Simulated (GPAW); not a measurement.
System: TePb (space group Fm-3m).

Calculation (GPAW 26.7.0): PAW DFT in plane waves, on a grid or in atomic orbitals, no spin polarisation; energies at scaled volumes of the given cell, shape and fractions fixed, counted from the fit's minimum, third-order Birch-Murnaghan fit. All runs: no spin polarisation.

```json
{"setting": "occupations", "value": "Fermi–Dirac"}
{"setting": "smearing width", "value": "0.05 eV"}
{"setting": "wave cutoff", "value": "600 eV"}
```

Settings that differ: r2SCAN: k mesh 7×7×7, potentials GPAW-PAW-data-sets-(gpaw-data-1.2.1); PBEsol: k mesh 7×7×7, potentials PAW-data-sets-made-by gpaw-setup-for-the-functional; PBE: k mesh 6×6×6, potentials GPAW-PAW-data-sets-(gpaw-data-1.2.1).

Predict the pressure against volume, with one curve for each functional. The cases: r2SCAN; PBEsol; PBE.

The fitted equilibrium volumes, smallest first, are PBEsol 33.196, r2SCAN 34.717, PBE 35.228 Å³/atom. The fitted bulk moduli, smallest first, are PBE 38.9, r2SCAN 42.4, PBEsol 45.0 GPa. For r2SCAN, the pressure falls from 4.69 GPa at volume 31.71 Å³/atom to −1.18 GPa at 35.75 Å³/atom, and changes sign near 34.72 Å³/atom. For PBEsol, the pressure falls from 2.29 GPa at volume 31.71 Å³/atom to −2.84 GPa at 35.75 Å³/atom, and changes sign near 33.20 Å³/atom.

r2SCAN:
```csv
volume (Å³/atom),pressure (GPa)
31.71,4.69
32.38,3.43
33.05,2.31
33.73,1.29
34.40,0.38
35.08,-0.44
35.75,-1.18
```

PBEsol:
```csv
volume (Å³/atom),pressure (GPa)
31.71,2.29
32.38,1.18
33.05,0.19
33.73,-0.70
34.40,-1.49
35.08,-2.20
35.75,-2.84
```

PBE:
```csv
volume (Å³/atom),pressure (GPa)
31.71,5.20
32.38,3.96
33.05,2.86
33.73,1.86
34.40,0.96
35.08,0.16
35.75,-0.56
```

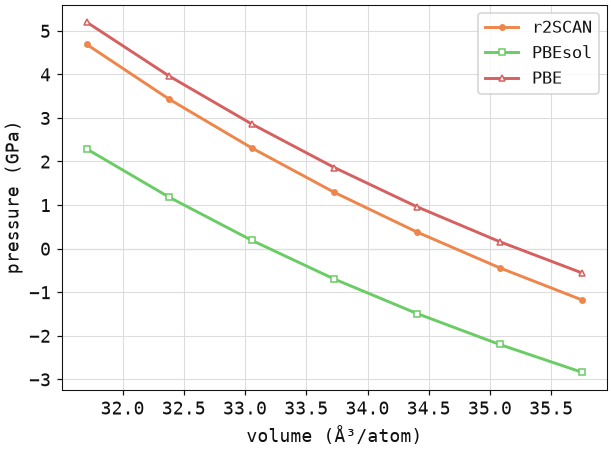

Keep in mind: the fit and the printed pressures may not fully agree, or the minimum may lie near the end of the range (r2SCAN); spin-orbit coupling left out, heavy elements.

Wall time of the runs with 2 atoms in the input: PBEsol equation of state, 76 s on one thread of Intel Xeon 6975P-C (Granite Rapids); PBE equation of state, 84 s on one thread of AMD EPYC 7B13 (Zen 3); r2SCAN equation of state, 9.3 min on one thread of Arm Neoverse V2. The times give a sense of scale, and aren't a controlled comparison. The hosts were shared with other jobs, which can slow a run.
